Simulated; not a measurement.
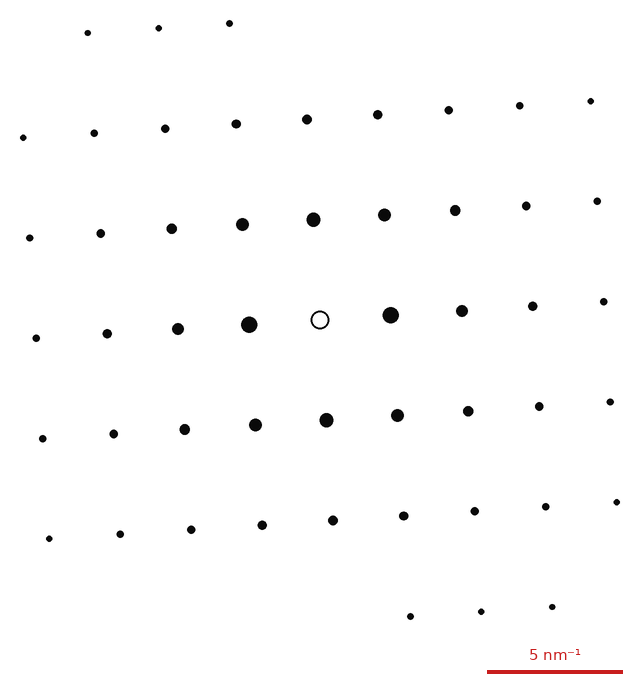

The pattern is a kinematic simulation for 120 kV electrons (no multiple scattering; isotropic B = 0.8 Å²).

Candidate phases (model or computed cells):
A. Pb, space group Fm-3m (No. 225), a = 5.04 Å
B. K, space group Im-3m (No. 229), a = 5.340 Å
C. V, space group Fm-3m (No. 225), a = 3.802 Å
D. Cr, space group Pm-3n (No. 223), a = 4.573 Å

**Identify the phase and the zone axis.**

Candidate B (K), along [110] or an equivalent direction. The spots form a rectangular net whose two shortest vectors correspond to d = 3.78 Å and 2.67 Å, 90.0° apart. They index as 1 -1 0 and 0 0 2; no zone of the other candidates with indices up to 3 has this net.

Cost: 4 timed runs behind this took 9.6 to 24 s of wall time each, on 1 to 4 threads of Arm Neoverse V2 or Intel Xeon Platinum 8259CL (Skylake/Cascade Lake), where recorded. Some shared hosts; development build.
